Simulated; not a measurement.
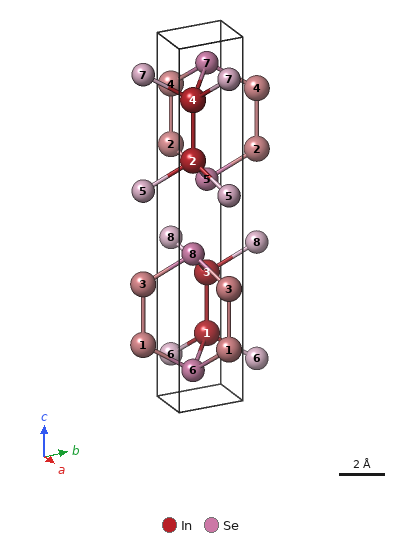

Fig. 1: The structure (ball-and-stick view of the cell of the calculation, seen slightly off an axis; neighbours outside the cell are drawn fainter; atoms are numbered from 1 in the order of the input). Near neighbours in the crystal (not all of them lie inside the picture): In has 1 In at 2.79 Å and 3 Se at 2.66 Å; Se has 3 In at 2.66 Å.

Band-structure calculation of InSe

System: InSe (P6₃/mmc, 8 atoms in the cell).
Method: DFT PBE+D3(BJ), scalar-relativistic, plane waves, PAW, no spin polarisation.

The structure derives from an entry of the Crystallography Open Database. Figures and captions count atoms from 1; the log counts them from 0 in places.

**Output**
```
scf.n_extra_bands = 20 over 58 filled bands (N_el = 116.0): the run solves 78 bands
Engine: dft, x86_64-unknown-linux-gnu
Pseudopotentials: kind: paw
Pseudopotential: In, paw, valence charge 13, recommended cutoff 420 eV (normal), In.paw
Pseudopotential: Se, paw, valence charge 16, recommended cutoff 420 eV (normal), Se.paw
Functional definition: PBE
  parameter kappa = 0.804
  parameter beta = 0.06672455060314922
  exchange = pbe_x(kappa = kappa, mu = beta*pi^2/3)
  correlation = pbe_c(beta = beta)
Crystal: 8 atoms, lattice volume = 235.971 Å³
Basis set: ecut = 420 eV, 4629 PW (Γ), exchange–correlation on 54×54×240 points (8 copies of the dense FFT grid, shifted against one another)
Bands: 78, of which v1, the nominal top of the filled ones, is band 58 counted from 1 (57 counted from 0)
Symmetry: 24 space group operations
Space group: P63/mmc (ITA 194), of the structure as read, at distance tolerance 6.2e-5 Å
k-points: 38 of 288
Non-local potential: In, projectors of the file, l = 0: 2, l = 1: 2, l = 2: 2, l = 3: 2
Non-local potential: Se, projectors of the file, l = 0: 2, l = 1: 2, l = 2: 3, l = 3: 1
PAW form: soft (Blöchl's): semilocal exchange-correlation on the pseudo side does not see the compensation charge
PAW one-centre angular grid: In, 590 points (default); XC on 64 Gauss nodes
PAW one-centre angular grid: Se, 590 points (default); XC on 64 Gauss nodes
Initial density: superposition of atomic densities (neutral atoms: chi_scale 0, normalization atom), corrected by the library's trained network
Initial wavefunctions: pseudopotential atomic-orbital guess
Functional: x = pbe(κ = 0.804, μ = 0.2195149727645171), c = pbe(β = 0.06672455060314922)
SCF iter   1: F=—  HF=-44274.158922 eV  |F-HF|=—  |Δ(HF+E_count)|=         —  Δρ=1.56e-3  dr2=1.49e-2  ethr=1.77e-3  ⟨swp⟩=6.0  Hψ=11555  notcnv=0  defer=197
preconditioner: auto → Resta (q_TF=auto, 2.424 Å⁻¹)  ε∞=2.8  [insulator: Δε(μ)=0.365 eV  Ē_g=15.505 eV  σ=0.020 eV  W_gap=1.00  n_scr=66 (ndim 8)  ℏωp=21.1 eV  f_vac=0.085  D(μ)=0.00/eV (n_scr^D=0)  ε∞_Penn≈2.8]
SCF iter   2: F=—  HF=-44274.152103 eV  |F-HF|=—  |Δ(HF+E_count)|=   6.82e-3  Δρ=7.56e-4  dr2=1.45e-3  ethr=1.28e-5  ⟨swp⟩=2.0  Hψ=5032  notcnv=0  defer=591
SCF iter   3: F=—  HF=-44274.152094 eV  |F-HF|=—  |Δ(HF+E_count)|=   8.47e-6  Δρ=3.92e-4  dr2=3.11e-4  ethr=1.25e-6  ⟨swp⟩=2.2  Hψ=3678  notcnv=0  defer=591
SCF iter   4: F=—  HF=-44274.152294 eV  |F-HF|=—  |Δ(HF+E_count)|=   2.00e-4  Δρ=9.42e-5  dr2=1.69e-5  ethr=2.68e-7  ⟨swp⟩=2.0  Hψ=3817  notcnv=0  defer=591
SCF iter   5: F=—  HF=-44274.152370 eV  |F-HF|=—  |Δ(HF+E_count)|=   7.58e-5  Δρ=2.64e-5  dr2=3.46e-6  ethr=1.46e-8  ⟨swp⟩=2.0  Hψ=4570  notcnv=0  defer=591
SCF iter   6: F=—  HF=-44274.152373 eV  |F-HF|=—  |Δ(HF+E_count)|=   2.68e-6  Δρ=9.16e-6  dr2=2.46e-7  ethr=2.98e-9  ⟨swp⟩=3.0  Hψ=4216  notcnv=0  defer=591
SCF iter   7: F=-44274.152373 eV  HF=-44274.152373 eV  |F-HF|=1.33e-8  |Δ(HF+E_count)|=   1.92e-7  Δρ=3.01e-6  dr2=2.04e-8  ethr=8.62e-11  ⟨swp⟩=15.3  Hψ=23282  notcnv=0
SCF 1 converged in 7 iterations: F = -44274.152373 eV  dr2 = 2.04e-8
  greatest PAW one-centre occupation: 1.000 electrons in one spin orbital (limit 2), on the Se atom at site 6 (counted from 0), in its partial waves of l = 2
```

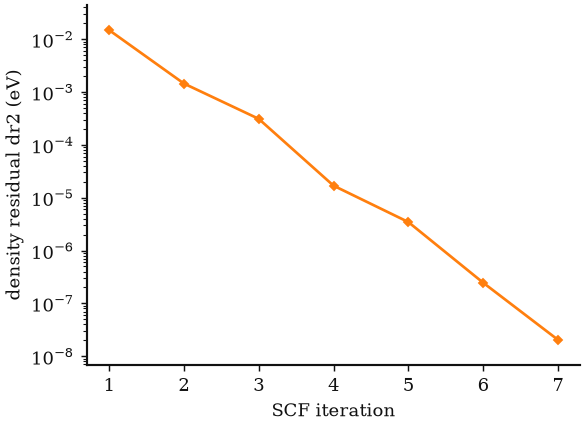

Fig. 2: Convergence of the self-consistent field: density residual dr2 against the SCF iteration. The residual falls at every step.

```
NSCF: frozen V_eff on 129 k-points
NSCF: frozen V_eff on 74 k-points
SCF converged after 7 iterations
Free energy (F): -44274.152373 eV
Harris-Foulkes:  -44274.152373 eV  (|F-HF|=1.33e-8)
Internal energy: -44274.152373 eV  (E = F + TS)
E sigma→0 (E₀):  -44274.152373 eV
Fermi energy:    7.346237 eV
--- Per-component energies (eV) ---
  E_band       = -1835.076818
  E_kinetic    = 1444.748488
  E_local      = -15827.375109  (includes V_loc(G=0)·N_el)
  E_nonlocal   = -914.110603
  E_hartree    = 7294.414915
  E_xc         = -1277.246877
  E_vxc        = -788.724639  (∫ρ·V_xc dr)
  E_paw        = -24265.400314  (= ΣΔE_a)
  E_vpaw       = -338.443161  (= ΣTr[D̂ρ^β])
  E_aug_tail   = -0.002316  (compensation charges beyond the density's cutoff)
  E_ewald      = -10726.805379
  E_disp       = -2.375178  (pairwise vdW)
  E_smearing   = -0.000000  (= −TS)
  E_closure    = -0.000000  (closes the sum)
  Σ components = -44274.152373   (vs F -44274.152373, Δ=0.00e0)
--- Forces (eV/Å), atoms counted from 1 ---
  atom   1  In    -0.00000000     0.00000000     0.00191238
  atom   2  In     0.00000000    -0.00000000     0.00191238
  atom   3  In    -0.00000000     0.00000000    -0.00191238
  atom   4  In    -0.00000000    -0.00000000    -0.00191238
  atom   5  Se    -0.00000000     0.00000000     0.00159763
  atom   6  Se     0.00000000    -0.00000000     0.00159763
  atom   7  Se     0.00000000     0.00000000    -0.00159763
  atom   8  Se    -0.00000000    -0.00000000    -0.00159763
  max |Σ_I F_I| component: 2.78e-17 eV/Å
--- Stress (GPa, compression-positive) ---
        0.000794      -0.000000      -0.000000
        0.000000       0.000794      -0.000000
       -0.000000      -0.000000      -0.004165
  P = ⅓ Tr σ = -0.0009 GPa (-0.009 kbar)
--- Band table (eV; the first three rows and the last of 38) ---
  k-point 0: bands = ["-40.2648", "-40.2648", "-40.2648", "-40.2648", "-40.2648", "-40.2648", "-40.2648", "-40.2648", "-40.2383", "-40.2383", "-40.2383", "-40.2383", "-40.2381", "-40.2381", "-40.2381", "-40.2381", "-40.2283", "-40.2283", "-40.2283", "-40.2283", "-7.6198", "-7.6190", "-7.4334", "-7.4334", "-7.4330", "-7.4330", "-7.3494", "-7.3494", "-7.3493", "-7.3493", "-7.3422", "-7.3422", "-7.3421", "-7.3421", "-7.1664", "-7.1664", "-7.1662", "-7.1662", "-7.1421", "-7.1372", "-6.2952", "-6.1674", "-6.0061", "-5.8658", "0.8694", "1.2128", "2.8909", "3.7622", "5.6357", "5.7852", "5.7852", "5.8562", "5.8562", "5.9975", "5.9975", "6.0732", "6.0732", "7.1618", "7.5307", "8.9064", "9.2908", "9.3001", "11.3624", "11.3624", "11.5110", "11.5110", "12.2525", "12.5681", "12.5681", "12.8471", "12.8471", "13.0620", "14.6033", "15.0826", "15.6821", "15.6821", "15.8413", "15.9344"]
  k-point 1: bands = ["-40.2648", "-40.2648", "-40.2648", "-40.2648", "-40.2648", "-40.2648", "-40.2648", "-40.2648", "-40.2383", "-40.2383", "-40.2383", "-40.2383", "-40.2381", "-40.2381", "-40.2381", "-40.2381", "-40.2283", "-40.2283", "-40.2283", "-40.2283", "-7.6194", "-7.6194", "-7.4332", "-7.4332", "-7.4332", "-7.4332", "-7.3493", "-7.3493", "-7.3493", "-7.3493", "-7.3421", "-7.3421", "-7.3421", "-7.3421", "-7.1663", "-7.1663", "-7.1663", "-7.1663", "-7.1397", "-7.1397", "-6.2454", "-6.2454", "-5.9218", "-5.9218", "1.0204", "1.0204", "3.2991", "3.2991", "5.8146", "5.8146", "5.8146", "5.8146", "6.0414", "6.0414", "6.0414", "6.0414", "6.2471", "6.2471", "8.3893", "8.3893", "9.3089", "9.3089", "11.4297", "11.4297", "11.4297", "11.4297", "12.6465", "12.6465", "12.7129", "12.7129", "12.7129", "12.7129", "14.8136", "14.8136", "15.9024", "15.9024", "15.9024", "15.9024"]
  k-point 2: bands = ["-40.2648", "-40.2648", "-40.2648", "-40.2648", "-40.2648", "-40.2648", "-40.2648", "-40.2648", "-40.2383", "-40.2383", "-40.2383", "-40.2383", "-40.2381", "-40.2381", "-40.2381", "-40.2381", "-40.2283", "-40.2283", "-40.2283", "-40.2283", "-7.6193", "-7.6185", "-7.4592", "-7.4556", "-7.4324", "-7.4319", "-7.3791", "-7.3751", "-7.3447", "-7.3445", "-7.3440", "-7.3440", "-7.3388", "-7.3387", "-7.1892", "-7.1861", "-7.1670", "-7.1668", "-7.1108", "-7.1103", "-6.2205", "-6.0971", "-5.9391", "-5.8029", "0.9192", "1.2331", "2.9271", "3.6363", "5.2695", "5.4515", "5.4953", "5.6912", "5.7026", "5.7711", "5.9200", "6.0068", "6.0205", "7.1200", "8.0485", "9.0817", "9.6297", "9.6671", "10.9707", "11.1749", "11.4434", "11.5693", "12.1423", "12.3998", "12.5796", "12.7199", "12.9931", "13.2066", "14.7266", "15.0860", "15.4455", "15.5556", "15.5996", "15.8706"]
  k-point 37: bands = ["-40.2647", "-40.2647", "-40.2647", "-40.2647", "-40.2647", "-40.2647", "-40.2646", "-40.2646", "-40.2384", "-40.2384", "-40.2383", "-40.2383", "-40.2383", "-40.2383", "-40.2381", "-40.2381", "-40.2282", "-40.2282", "-40.2282", "-40.2282", "-7.7307", "-7.7307", "-7.6363", "-7.6363", "-7.5604", "-7.5604", "-7.4533", "-7.4533", "-7.3416", "-7.3416", "-7.3039", "-7.3039", "-7.2918", "-7.2918", "-7.2009", "-7.2009", "-7.1989", "-7.1989", "-7.0001", "-7.0001", "-4.8833", "-4.8833", "-4.8205", "-4.8205", "0.9991", "0.9991", "1.7618", "1.7618", "3.2294", "3.2294", "3.6959", "3.6959", "4.6192", "4.6192", "4.7623", "4.7623", "5.6363", "5.6363", "8.9202", "8.9202", "9.4273", "9.4273", "10.5841", "10.5841", "11.4816", "11.4816", "12.7741", "12.7741", "13.6857", "13.6857", "14.3393", "14.3393", "14.4368", "14.4368", "15.7481", "15.7481", "15.8982", "15.8982"]
--- Löwdin populations: 8 sites ---
  site symbol       q [e]
     0     In     12.7677
     1     In     12.7677
     2     In     12.7677
     3     In     12.7677
     4     Se     16.1793
     5     Se     16.1793
     6     Se     16.1793
     7     Se     16.1793
  spilling = 0.001825 (of n_electrons = 116.000000)
--- Bader charges: 8 sites ---
  site symbol  charge [e]  shift [e]
     0     In      0.6918     0.0017
     1     In      0.6918     0.0017
     2     In      0.6918     0.0017
     3     In      0.6919     0.0017
     4     Se     -0.6919     0.0017
     5     Se     -0.6918     0.0017
     6     Se     -0.6919     0.0017
     7     Se     -0.6918     0.0017
  estimated error of the sums over rays = 2.6e-4 e
```

**File bader_charges.tsv**
```
# site	symbol	x_ang	y_ang	z_ang	partial_charge_e	electrons	volume_ang3	relative_density_drop	shared_charge_e	partial_wave_shift_e
# quadrature_error_electrons = 2.6e-4
0	In	0.0000	2.3277	2.7936	0.69184	48.30816	25.27	-	0.69184	0.00172
1	In	2.0159	1.1639	11.1748	0.69185	48.30815	25.27	-	0.69185	0.00172
2	In	0.0000	2.3277	5.5876	0.69184	48.30816	25.27	-	0.69184	0.00172
3	In	2.0159	1.1639	13.9688	0.69185	48.30815	25.27	-	0.69185	0.00172
4	Se	0.0000	2.3277	9.8876	-0.69185	34.69185	33.71	-	-0.69185	0.00172
5	Se	2.0159	1.1639	1.5065	-0.69185	34.69185	33.71	-	-0.69185	0.00172
6	Se	0.0000	2.3277	15.2559	-0.69185	34.69185	33.71	-	-0.69185	0.00172
7	Se	2.0159	1.1639	6.8747	-0.69184	34.69184	33.71	-	-0.69184	0.00172
```

**File populations.tsv**
```
# site	symbol	l	j	q
# orbitals = lowdin
# n_electrons = 116.000000
# spilling = 0.001825
0	In	0_5S	-	1.139027
0	In	1_5P	-	1.642190
0	In	2_4D	-	9.986514
1	In	0_5S	-	1.139027
1	In	1_5P	-	1.642190
1	In	2_4D	-	9.986514
2	In	0_5S	-	1.139027
2	In	1_5P	-	1.642190
2	In	2_4D	-	9.986514
3	In	0_5S	-	1.139027
3	In	1_5P	-	1.642190
3	In	2_4D	-	9.986514
4	Se	0_4S	-	1.756223
4	Se	1_4P	-	4.423444
4	Se	2_3D	-	9.999677
5	Se	0_4S	-	1.756223
5	Se	1_4P	-	4.423444
5	Se	2_3D	-	9.999677
6	Se	0_4S	-	1.756223
6	Se	1_4P	-	4.423444
6	Se	2_3D	-	9.999677
7	Se	0_4S	-	1.756223
7	Se	1_4P	-	4.423444
7	Se	2_3D	-	9.999677
```

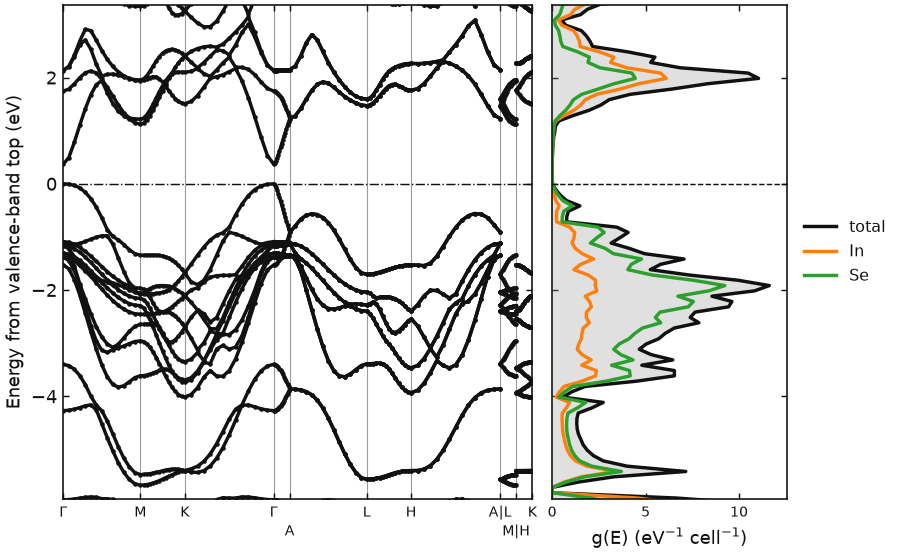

Fig. 3: Band structure along Γ–M–K–Γ–A–L–H–A|L–M|H–K and density of states (projected on Löwdin-orthogonalised atomic shells), with energies from the valence-band top. There is a gap of 0.37 eV on this path, direct, at Γ.

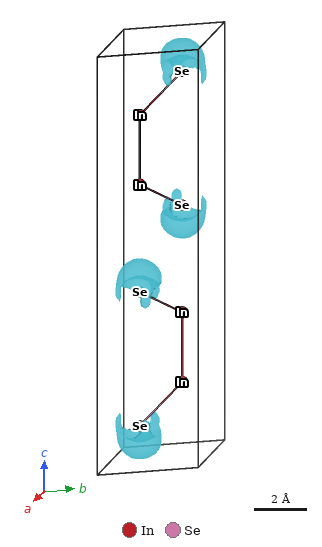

Fig. 4: Isosurface of the ELF at 0.8 (cyan), seen slightly off an axis. Only the valence region is drawn (cores and ρ < 0.01 e/Å³ removed). Sticks mark near contacts. The outline is the cell set on symmetry axes. Values along the shortest contacts: In–Se (2.66 Å): the ELF is about 0.50 at the midpoint. In–In (2.79 Å): the ELF is about 0.55 at the midpoint. Core electrons are frozen (PAW), so the fields are smoothed inside the atomic spheres.

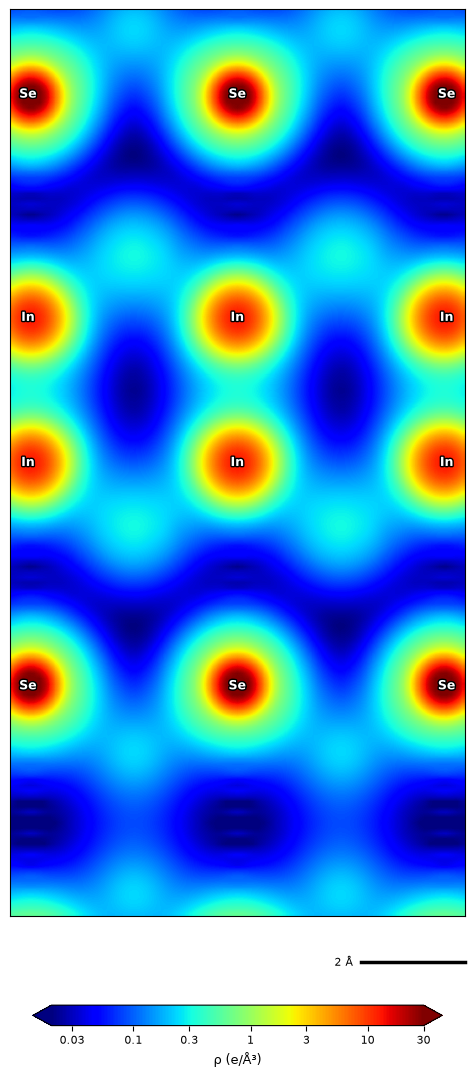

Fig. 5: Valence electron density on the (100) plane of the conventional cell. The section cuts through In and Se sites. In–In (2.79 Å): the density is about 0.34 e/Å³ at the midpoint. Away from the nuclei the density in this plane falls to 0.005 e/Å³ at its lowest.

The run was set up as follows.

**Input file**
```yaml
crystal:
  lattice:
    - [4.0317714946, 0.0, 0.0]
    - [-2.0158857473, 3.4916165366, 0.0]
    - [0.0, 0.0, 16.7623716164]
  atoms:
    - { symbol: In, position: [0.3333333333, 0.6666666667, 0.1666581957] }
    - { symbol: In, position: [0.6666666667, 0.3333333333, 0.6666581957] }
    - { symbol: In, position: [0.3333333333, 0.6666666667, 0.3333418043] }
    - { symbol: In, position: [0.6666666667, 0.3333333333, 0.8333418043] }
    - { symbol: Se, position: [0.3333333333, 0.6666666667, 0.5898711349] }
    - { symbol: Se, position: [0.6666666667, 0.3333333333, 0.0898711349] }
    - { symbol: Se, position: [0.3333333333, 0.6666666667, 0.9101288651] }
    - { symbol: Se, position: [0.6666666667, 0.3333333333, 0.4101288651] }
basis:
  ecutwfc: 420
kpoints:
  mp_grid: { grid: [12, 12, 2] }
  band_path:
    path:
      - [[0.0, 0.0, 0.0], [0.5, 0.0, 0.0], [0.33333333, 0.33333333, 0.0], [0.0, 0.0, 0.0], [0.0, 0.0, 0.5], [0.5, 0.0, 0.5], [0.33333333, 0.33333333, 0.5], [0.0, 0.0, 0.5]]
      - [[0.5, 0.0, 0.5], [0.5, 0.0, 0.0]]
      - [[0.33333333, 0.33333333, 0.5], [0.33333333, 0.33333333, 0.0]]
    npoints: 14
hamiltonian:
  xc: pbe
  dispersion: d3bj
scf:
  occupations: { method: gaussian, width: 0.02 }
  n_extra_bands: 20
output:
  forces: true
  stress: true
  eigenvalues: true
  populations: true
  dos: { projected: true, de: 0.02, nscf_kmesh: { grid: [18, 18, 3] } }
  bader: true
  write_density: true
  write_potential: true
  elf: true
  volumetric_format: npy
```

Launched with:
```bash
dft run input.yaml --threads 4 --pin off --max-ram 10240MiB --backend cpu --events-out ev --progress --plain --runs-dir out
```

**Summary**

```tsv
quantity	value
outcome	converged
space group (tolerance 0.01 Å)	P6₃/mmc (194)
electrons treated	116
free energy	−44274.1524 eV
Fermi energy	7.346 eV
gap on the k-point mesh	0.37 eV
gap on the band path	0.37 eV
pressure	0.00 GPa
largest force (length of the vector)	0.002 eV/Å
hardware	4 threads of Intel Xeon @ 2.70GHz, 189 GiB of memory available, shared host
wall time	55 s (CPU time 3.6 min)
peak memory	1.6 GiB
```
